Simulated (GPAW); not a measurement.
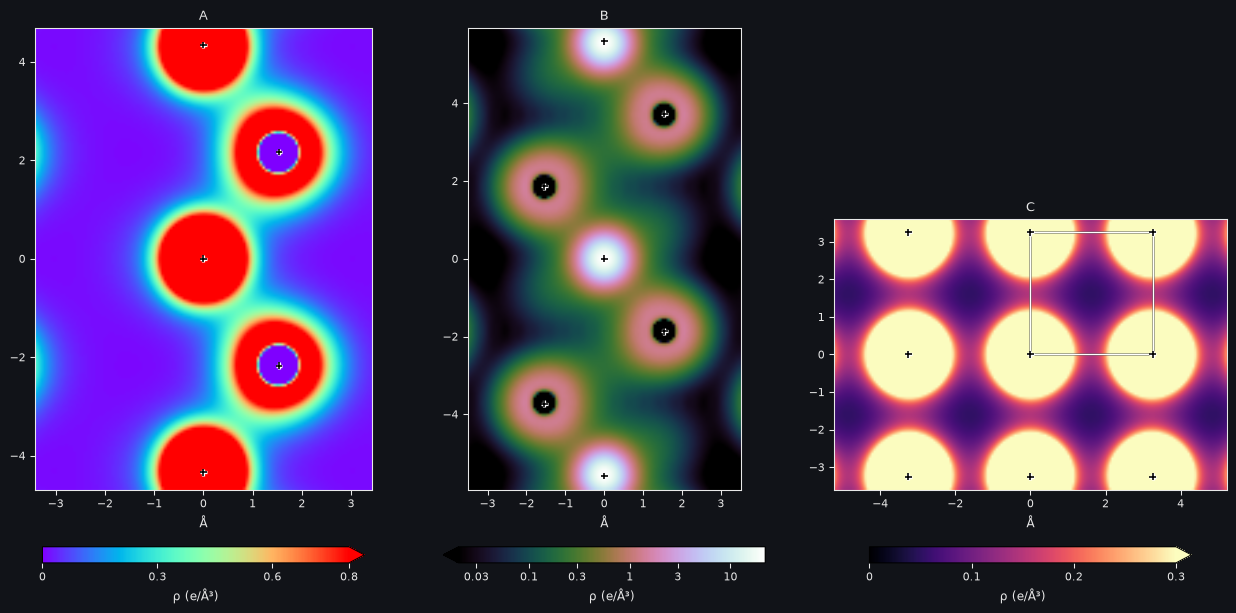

The valence charge density (pseudo) of 3 systems, each on a plane through atoms (crosses mark nuclei in the plane).

Level of theory: Kohn-Sham DFT of a periodic cell, PBE, GPAW PAW data sets (gpaw-data 1.2.1) in GPAW.

System 1: CdSe, the (110) plane of the conventional cell. Space group F-43m; a cell that goes back to a database of computed crystals (as listed there, or changed since), not necessarily the ambient phase.

```
CELL_PARAMETERS angstrom
6.14054 0.00000 0.00000
0.00000 0.00000 -6.14054
0.00000 6.14054 0.00000
ATOMIC_POSITIONS crystal
Cd 0.50000 0.50000 0.00000
Cd 0.00000 0.50000 0.50000
Cd 0.00000 0.00000 0.00000
Cd 0.50000 0.00000 0.50000
Se 0.25000 0.75000 0.25000
Se 0.75000 0.75000 0.75000
Se 0.75000 0.25000 0.25000
Se 0.25000 0.25000 0.75000
```

System 2: MoS₂, the (110) plane of the conventional cell. Space group P-3m1; a cell that goes back to a database of computed crystals (as listed there, or changed since), not necessarily the ambient phase.

System 3: In, the (001) plane of the conventional cell. Space group I4/mmm.

```yaml
crystal:
  lattice:
    - [3.25094, 0.00000, 0.00000]
    - [0.00000, 3.25094, 0.00000]
    - [0.00000, 0.00000, 4.94740]
  atoms:
    - { symbol: In, position: [0.00000, 0.00000, 0.00000] }
    - { symbol: In, position: [0.50000, 0.50000, 0.50000] }
```

Question: Which map belongs to which system?

Answer: Panel A is system 1, CdSe: the plane holds Cd and Se. Cd–Se (2.66 Å): the density is about 0.37 e/Å³ at the midpoint. Panel B is system 2, MoS₂: the plane holds Mo and S. Mo–S (2.42 Å): the density is about 0.56 e/Å³ at the midpoint. Panel C is system 3, In: the plane holds In. In–In (3.25 Å): the density is about 0.15 e/Å³ at the midpoint.

Timing: 3 timed runs behind this (PBE single point) needed 19 to 36 s of wall time each, on one thread of Arm Neoverse V1 or Intel Xeon Platinum 8259CL (Skylake/Cascade Lake). The hosts were shared with other jobs.
